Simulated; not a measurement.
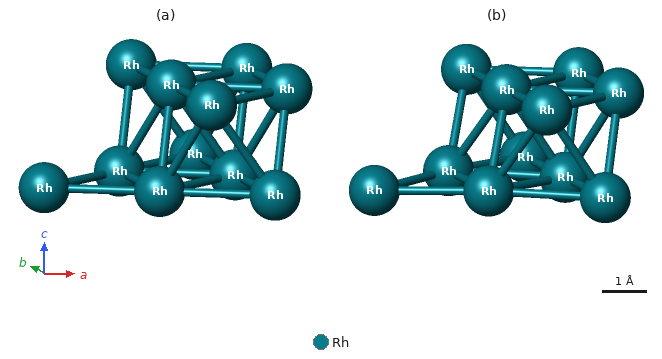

The structure of a slab of composition Rh (cut from the Fm-3m phase) before (left) and after (right) a constrained relaxation, at one scale.

Style: ball-and-stick. Shown: the atoms within 4.2 Å of the atom that moves most (axes of the 1 × 3 repeat of the cell, outlined in the plane, without the vacuum (origin shifted)), slightly off an axis.

Case: stripe over 3 of 6 cells, two steps. 12 atoms are held fixed.

Level of theory: DFT PBE, scalar-relativistic, plane waves, PAW. (plane-wave cutoff 420 eV; k-point mesh 2 × 12 × 1; occupations gaussian; smearing width 0.1 eV; no spin polarisation; dipole correction; atoms relaxed in a fixed cell; force threshold 0.02 eV/Å; at most 45 steps)

Summarise the run.

The atom that moves furthest is a Rh atom (0.16 Å at 42° to the normal (−c side)). The cell stays as it was. Among the contacts that change: Rh–Rh 2.708 → 2.588 Å, Rh–Rh 2.708 → 2.634 Å, Rh–Rh 2.708 → 2.683 Å, Rh–Rh 2.708 → 2.731 Å. Over 3 geometry steps the energy falls by 0.204 eV per cell of the calculation. Largest force component left free by the constraints: 0.79 eV/Å at the start, 0.013 eV/Å at the end. The run took 6.1 min on 4 threads of Arm Neoverse V2 (shared host), peak memory 4.7 GiB.
